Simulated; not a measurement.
A series of calculations on TiAl

Part 1: A change

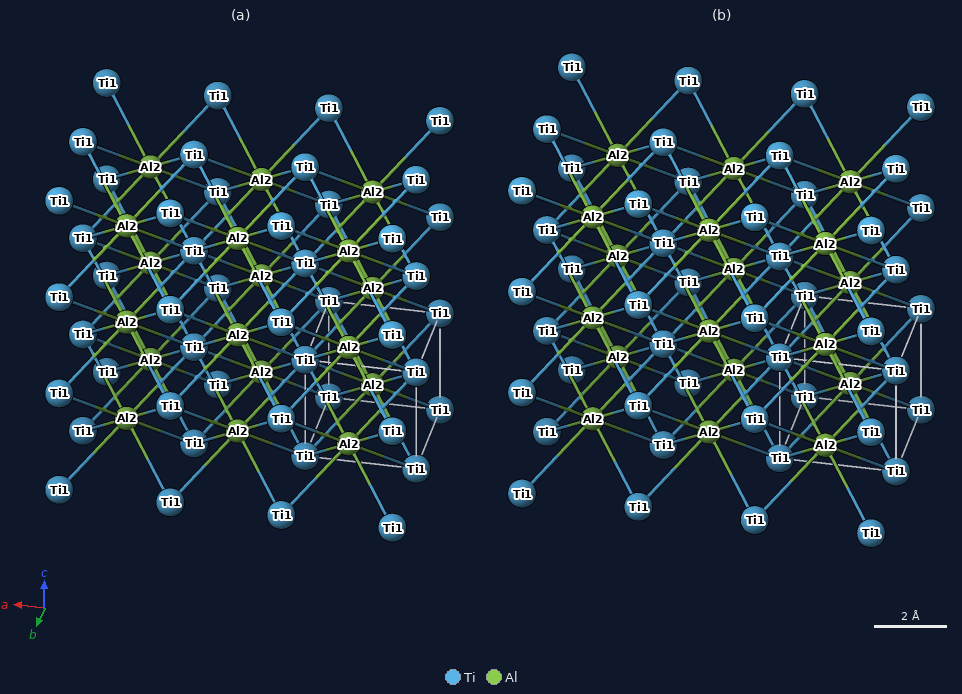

Left: a symmetric starting cell of TiAl. Right: the same structure after one change, at the same scale. Style: ball-and-stick. Shown: the cell of the calculation, repeated 3 × 2 × 3 with one cell outlined, from a free direction.

Method: DFT PBE, scalar-relativistic, plane waves, PAW. Settings: plane-wave cutoff 420 eV; k-point mesh 14 × 14 × 14; occupations gaussian; smearing width 0.1 eV; no spin polarisation.

### Which change leads from the left to the right?

All lengths are scaled by +4.8 % (volume +15.0 %), the atoms keeping their fractional coordinates. No relaxation follows. The starting cell wasn't computed here and needn't be at equilibrium, so the pressure needn't be due to the change alone.

### How do the computed properties respond?

The pressure is −11.3 GPa (not all of it need come from the change, since the unchanged cell can be under pressure at this level too). All forces vanish by symmetry. Near-neighbour distances before and after: Al–Ti 2.753 → 2.884 Å. The space group stays Pm-3m (No. 221).

Part 2: A change

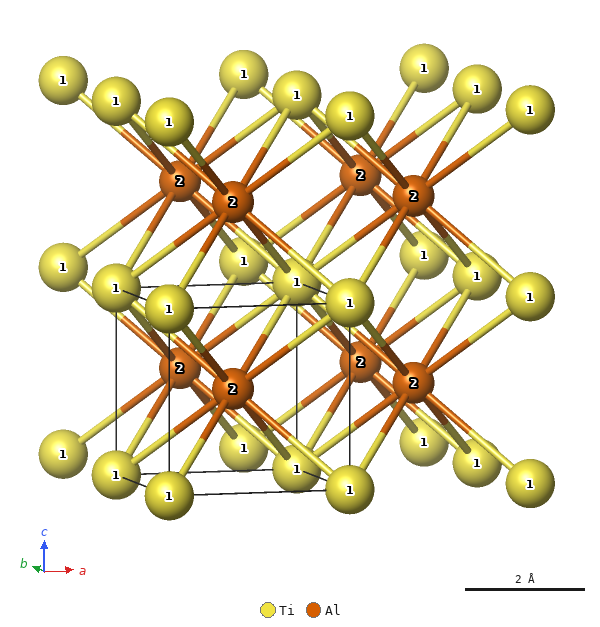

Reference structure: a symmetric starting cell of TiAl. Style: ball-and-stick. Shown: the cell of the calculation, repeated 2 × 2 × 2 with one cell outlined, slightly off an axis.

All numbers below come from DFT LDA, scalar-relativistic, plane waves, PAW. Set-up: plane-wave cutoff 420 eV; k-point mesh 14 × 14 × 14; occupations gaussian; smearing width 0.1 eV; no spin polarisation.

Change: All lengths are scaled by +2.5 % (volume +7.7 %), the atoms keeping their fractional coordinates. No relaxation follows. The starting cell wasn't computed here and needn't be at equilibrium, so the pressure needn't be due to the change alone.

Input
```yaml
crystal:
  lattice:
    - [3.2591446222, 0.0, 0.0]
    - [0.0, 3.2591446222, 0.0]
    - [0.0, 0.0, 3.2591446222]
  atoms:
    - { symbol: Ti, position: [0.0, 0.0, 0.0] }
    - { symbol: Al, position: [0.5, 0.5, 0.5] }
basis:
  ecutwfc: 420
kpoints:
  mp_grid: { grid: [14, 14, 14] }
hamiltonian:
  xc: lda
scf:
  occupations: { method: gaussian, width: 0.1 }
output:
  forces: true
  stress: true
  eigenvalues: true
  populations: true
```

Launched with:
```bash
dft run input.yaml --threads 1 --pin off --max-ram 1331MiB --backend cpu --events-out ev --progress --plain --runs-dir out
```

Predict the response.

Answer. Near-neighbour distances before and after: Al–Ti 2.753 → 2.823 Å. The space group stays Pm-3m (No. 221). The pressure is −12.3 GPa (not all of it need come from the change, since the unchanged cell can be under pressure at this level too). All forces vanish by symmetry.

Drawn alike, the variant:

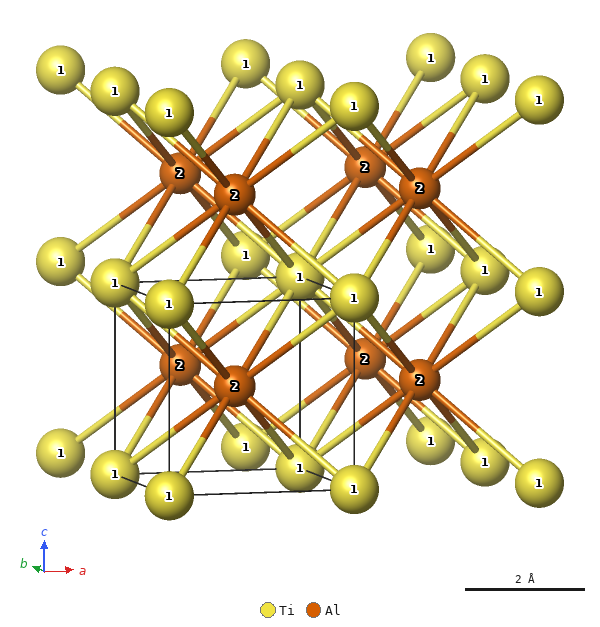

Part 3: Dynamics

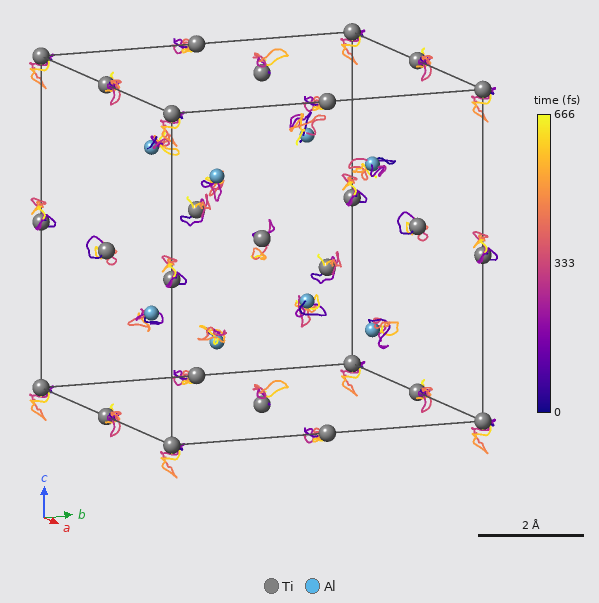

A Born-Oppenheimer molecular dynamics run of a 16-atom cell of TiAl (set up in Pm-3m), 666 fs long. Lines trace each atom's path, coloured by time; spheres stand at the starting positions. Seen slightly off an axis in the simulation cell.

All numbers below come from DFT PBE, scalar-relativistic, plane waves, PAW. Run with plane-wave cutoff 420 eV; k-point mesh 2 × 2 × 2; Fermi-Dirac smearing 0.103 eV; volume 1.04 times that of the reference cell; Langevin thermostat (NVT); set temperature 1200 K; time step 6 fs; friction 0.05 per fs.

Input
```yaml
crystal:
  lattice:
    - [0.0, 0.0, 6.4417971739]
    - [6.4417971739, 0.0, 0.0]
    - [0.0, 6.4417971739, 0.0]
  atoms:
    - { symbol: Ti, position: [0.0, 0.0, 0.0] }
    - { symbol: Ti, position: [0.5, 0.0, 0.0] }
    - { symbol: Ti, position: [0.0, 0.0, 0.5] }
    - { symbol: Ti, position: [0.5, 0.0, 0.5] }
    - { symbol: Ti, position: [0.0, 0.5, 0.0] }
    - { symbol: Ti, position: [0.5, 0.5, 0.0] }
    - { symbol: Ti, position: [0.0, 0.5, 0.5] }
    - { symbol: Ti, position: [0.5, 0.5, 0.5] }
    - { symbol: Al, position: [0.25, 0.25, 0.25] }
    - { symbol: Al, position: [0.75, 0.25, 0.25] }
    - { symbol: Al, position: [0.25, 0.25, 0.75] }
    - { symbol: Al, position: [0.75, 0.25, 0.75] }
    - { symbol: Al, position: [0.25, 0.75, 0.25] }
    - { symbol: Al, position: [0.75, 0.75, 0.25] }
    - { symbol: Al, position: [0.25, 0.75, 0.75] }
    - { symbol: Al, position: [0.75, 0.75, 0.75] }
basis:
  ecutwfc: 420
kpoints:
  mp_grid: { grid: [2, 2, 2], shift: [0.5, 0.5, 0.5] }
hamiltonian:
  xc: pbe
scf:
  occupations: { method: fermi_dirac, width: 0.1034 }
  lower_state_search: "off"
  convergence: { dr2_threshold: 1.0e-07 }
output:
  forces: true
  stress: true
md:
  timestep: 6.0
  n_steps: 111
  ensemble: nvt_langevin
  temperature: 1200.0
  initial_velocities: maxwell_boltzmann
  seed: 52585
  friction: 0.05
```

Launched with:
```bash
dft run input.yaml --threads 4 --pin off --max-ram 5120MiB --backend cpu --events-out ev --progress --plain --runs-dir out
```

Describe the motion.

Answer. In the second half of the run the atoms are, in the root-mean-square, this far from where they began (common drift taken out): Al 0.37 Å, Ti 0.35 Å. That is small against the typical shortest distance between atoms in the first frame, about 2.8 Å: the atoms vibrate about their sites and the arrangement holds. Over the second half the temperature averages 1108 K (spread ±208 K). The potential energy in the second half lies on average 116 meV per atom above the first frame. The mean pressure there is 1.7 GPa. The time step of 6 fs is long for the fastest vibrations here (lightest element aluminium).

Limits of the set-up: the k-point mesh may be coarse for a cell with partly filled bands.

Cost: 2.4 min on 4 threads of Intel(R) Xeon(R) 6975P-C (Granite Rapids), with other jobs on the host, peak memory 0.78 GiB.
